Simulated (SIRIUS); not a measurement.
## MgSe: 7 runs along one coordinate

System: MgSe (2 atoms in the cell).
Method: Kohn-Sham DFT of a periodic cell, PBEsol, dojo-sr-pbesol-0.4.1-standard, no spin polarisation (SIRIUS 7.12.0).

The 7 runs differ only in the geometry, by an even scaling of the cell at fixed fractional positions. The structure derives from a Materials Project entry.

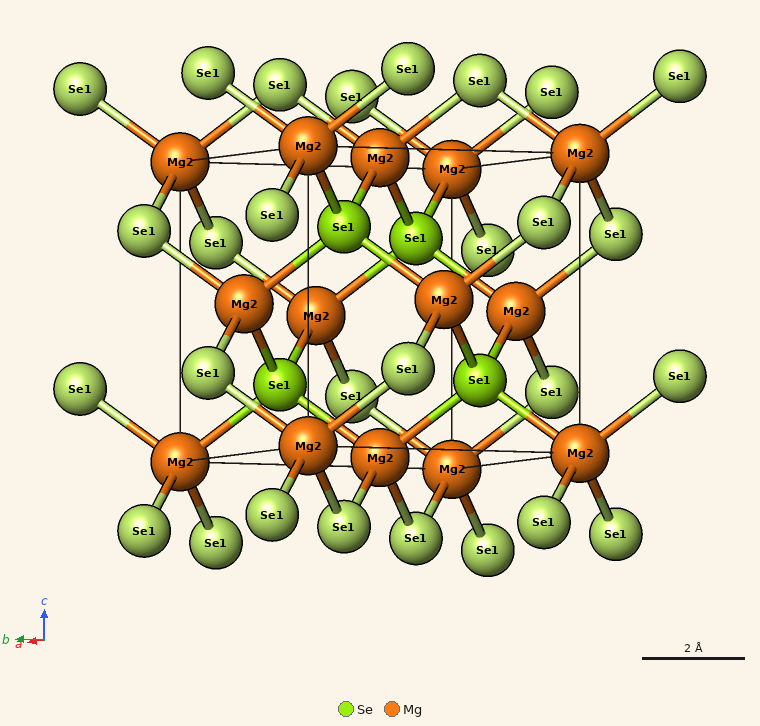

Figure 1. The structure of run 4 (ball-and-stick view of the cell 4 times as large as that of the calculation, set on its symmetry axes, seen at an oblique angle; neighbours outside the cell are drawn fainter; atoms are numbered from 1 in the order of the input).

**Input of run 4**
```
{
  "control": {
    "processing_unit": "cpu",
    "verbosity": 2,
    "num_bands_to_print": 21,
    "print_forces": true,
    "print_stress": true
  },
  "parameters": {
    "electronic_structure_method": "pseudopotential",
    "xc_functionals": ["XC_GGA_X_PBE_SOL", "XC_GGA_C_PBE_SOL"],
    "gk_cutoff": 9.3,
    "pw_cutoff": 18.6,
    "ngridk": [8, 8, 8],
    "shiftk": [0, 0, 0],
    "smearing": "fermi_dirac",
    "smearing_width": 0.0018374661,
    "num_bands": 21,
    "num_mag_dims": 0,
    "num_dft_iter": 100,
    "energy_tol": 1e-08,
    "density_tol": 1e-06
  },
  "iterative_solver": {
    "type": "davidson",
    "min_tolerance": 1e-10
  },
  "mixer": {
    "type": "anderson",
    "beta": 0.7,
    "max_history": 8
  },
  "settings": {
    "tol_ne": 1e-10,
    "pseudo_grid_cutoff": 6.5
  },
  "unit_cell": {
    "lattice_vectors": [
      [0.0, 0.707106781187, 0.707106781187],
      [0.707106781187, 0.0, 0.707106781187],
      [0.707106781187, 0.707106781187, 0.0]
    ],
    "lattice_vectors_scale": 7.9343889426,
    "atom_coordinate_units": "lattice",
    "atom_types": ["Se", "Mg"],
    "atom_files": {
      "Se": "Se.json",
      "Mg": "Mg.json"
    },
    "atoms": {
      "Se": [
        [0.75, 0.75, 0.75]
      ],
      "Mg": [
        [0.0, 0.0, 0.0]
      ]
    }
  }
}
```

Command:
```bash
upf_to_json Se.upf
upf_to_json Mg.upf
OMP_NUM_THREADS=1 sirius.scf --input=sirius.json --output=out.json --task=0
```

Lattice vectors (Å) and fractional positions of run 4:
```
   0.000000    2.968928    2.968928
   2.968928    0.000000    2.968928
   2.968928    2.968928    0.000000
Se  0.750000  0.750000  0.750000
Mg  0.000000  0.000000  0.000000
```

Run 5 has the same physical settings and fractional positions; its lattice vectors (Å) are:
```
   0.000000    2.988590    2.988590
   2.988590    0.000000    2.988590
   2.988590    2.988590    0.000000
```

**Results, with one run withheld**

```tsv
run	volume per atom (Å³)	free energy per atom, from the lowest run given (meV)	pressure (GPa)	gap on the mesh (eV)
1	24.600	15.55	3.33	2.78
2	25.123	6.68	2.10	2.69
3	25.646	1.62	1.00	2.60
4	26.170	0.00	0.00	2.51
5	26.693	?	?	?
6	27.216	5.79	−1.73	2.35
7	27.740	12.63	−2.46	2.27
```

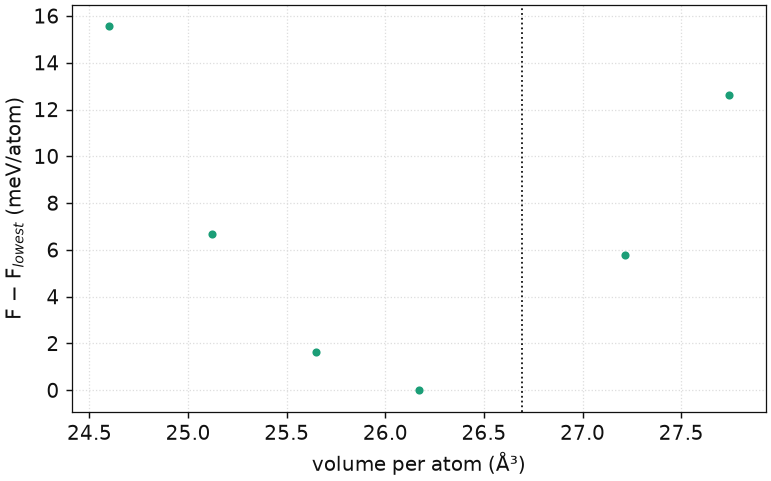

Figure 2. Free energy per atom of the runs given; the dotted line marks run 5.

What should run 5 give?

A cubic polynomial in V^(−2/3) (the Birch–Murnaghan form), fitted to the 6 runs given, misses them by under 0.01 meV per atom. With x = V^(−2/3) − 0.11381 Å⁻², it reads F = 0.092139 + 496.13 x + 6.791e+05 x² + 3.466e+05 x³ (meV per atom). At run 5 it gives 1.49 meV per atom, and the run itself gives 1.49. The slope of the fit gives a pressure −dF/dV of −0.90 GPa there, and the run prints −0.91 GPa. The fit has its minimum at 26.171 Å³ per atom, where V d²F/dV² gives 47.5 GPa: the bulk modulus at this level, since symmetry fixes the shape and the positions. The gap on the mesh goes, without turning, from 2.78 eV in run 1 to 2.27 eV in run 7; run 5 has 2.43 eV. These are gaps of this functional on this mesh, which can miss the band edges; they aren't the measured gap.

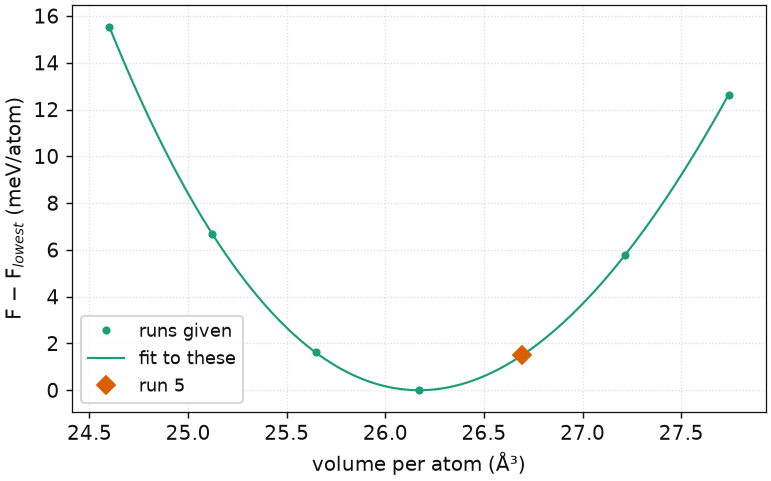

Figure 3. The fit and the withheld run.

**Some lines of the output (run 5)**
```
[...]
[find] band gap (eV)                  :       2.43052284
[find] Efermi                         :       0.19516261
[find] Total energy                   :    -180.50389322 (Ha),    -361.00778644 (Ry)
[find] Free energy (E-TS)             :    -180.50389322 (Ha),    -361.00778644 (Ry)
[find] band gap (eV)                  :       2.42979477
[find] Efermi                         :       0.19514620
[find] band gap (eV)                  :       2.42991221
[find] Efermi                         :       0.19508027
[find] band gap (eV)                  :       2.42994971
[find] Efermi                         :       0.19508009
[find] band gap (eV)                  :       2.42994390
[find] Efermi                         :       0.19507994
[find] band gap (eV)                  :       2.42993822
[find] Efermi                         :       0.19507976
```

Run times: 7 timed runs behind this (PBEsol single point; inputs of 2 atoms) needed 50 to 62 s of wall time each (median 59 s), on one thread of AMD EPYC 7R43 (Zen 3). The hosts were shared with other jobs, which can slow a run.
